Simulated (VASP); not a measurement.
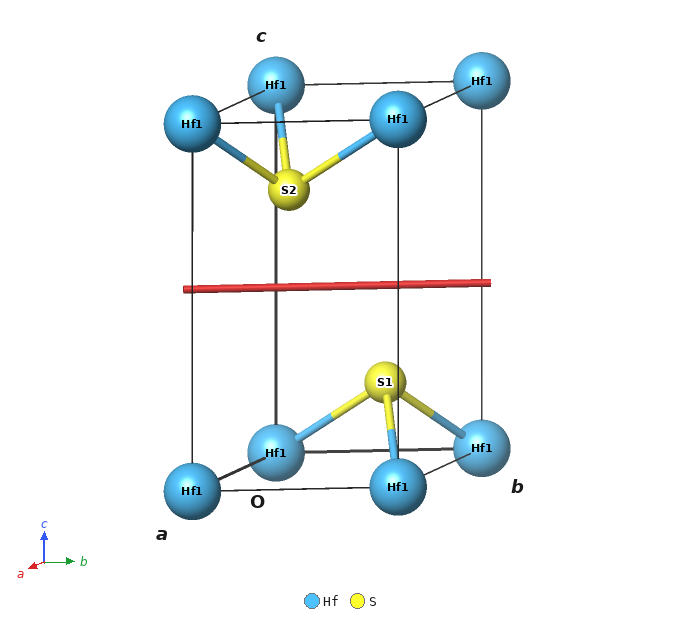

Crystal: HfS2, the geometry relaxed with VASP, VASP Kohn-Sham DFT of a periodic cell, PBE, VASP PAW PBE potentials, recommended. The coloured rod is the axis of a symmetry operation of the crystal. All values are computed from the atomic coordinates in the standard setting (tolerance 0.002 Å).

a = 3.645 Å, b = 3.645 Å, c = 6.612 Å, α = 90.00°, β = 90.00°, γ = 120.00°.

| atom | x | y | z |
| --- | --- | --- | --- |
| Hf1 | 0.0000 | 0.0000 | 0.0000 |
| S1 | 0.3333 | 0.6667 | 0.2184 |
| S2 | 0.6667 | 0.3333 | 0.7816 |

Take the operation x, y, z → −x+1, −x+y+1, −z+1.

### What kind of operation is it, and where does it lie?

It is a 2₁ screw rotation with translation (0, 1/2, 0), about the line along [0 1 0] through (1/2, 1/2, 1/2).

### Onto which atom does it carry each atom (up to whole multiples of a, b and c)?

Hf1 → Hf1, S1 → S2, S2 → S1.

### What is the crystal's space group?

P-3m1 (No. 164).

Cost: the PBE cell relaxation behind this (3 atoms in its input) took 11 min of wall time on one MPI rank of Intel Xeon Platinum 8488C (Sapphire Rapids). Command: `mpirun -np 1 vasp_std > vasp.out`. The host was shared, so the time is rough.
